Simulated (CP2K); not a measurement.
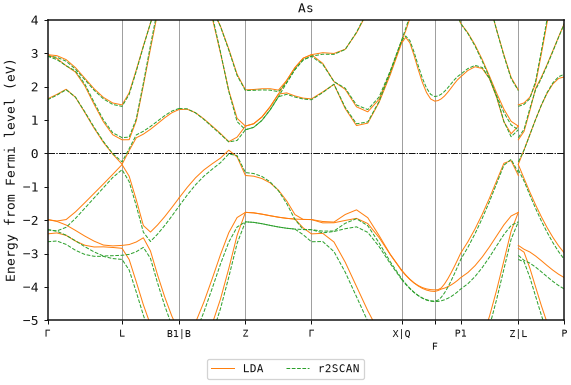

Band structures of As, space group R-3m (No. 166), 2 atoms in the primitive cell (a = 3.762 Å, c = 10.542 Å (hexagonal axes)), by two methods on the same cell. Each is counted from its own Fermi level.

Question: How do the methods compare?

Answer: Both give a metal. Levels within 1 eV of the Fermi level in either run differ by 0.08 eV on average and by 0.21 eV at most (between B and Z). Filled levels 1 to 5 eV under it lie 0.27 eV higher on average in LDA than in r2SCAN.

Settings. LDA: GTH_POTENTIALS As GTH-PADE-q5; TZVP-MOLOPT-PBE-GTH basis, no spin polarisation, no spin-orbit coupling, 9×9×9 k mesh, Fermi-Dirac smearing of 0.026 eV (CP2K 2026.2). r2SCAN: POTENTIAL_UZH As GTH-SCAN-q5; DZVP-MOLOPT-SCAN-GTH basis, no spin polarisation, no spin-orbit coupling, 9×9×9 k mesh, Fermi-Dirac smearing of 0.026 eV (CP2K 2026.2).

In reduced coordinates of the cell that was run, L is (0.5, 0, 0), B1 is (0.5, 0.23, −0.23), B is (0.77, 0.5, 0.23), Z is (0.5, 0.5, 0.5), X is (0.365, 0, −0.365), Q is (0.635, 0.365, 0), F is (0.5, 0.5, 0), P1 is (0.635, 0.635, 0.23) and P is (0.77, 0.365, 0.365). Bands are joined in order of energy. The basis of atomic orbitals isn't converged, which shifts gaps and empty levels. Spin-orbit coupling is left out, which matters for As.

Wall-clock times with 2 atoms in the input: r2SCAN band structure, 21 s on 2 threads of Arm Neoverse V2; LDA band structure, 22 s on 2 threads of Intel Xeon Platinum 8375C (Ice Lake). Launch command: `OMP_NUM_THREADS=2 cp2k.psmp -i as_bands.inp -o as_bands.out`. Each time covers all that its run computed. The hosts were shared with other jobs.
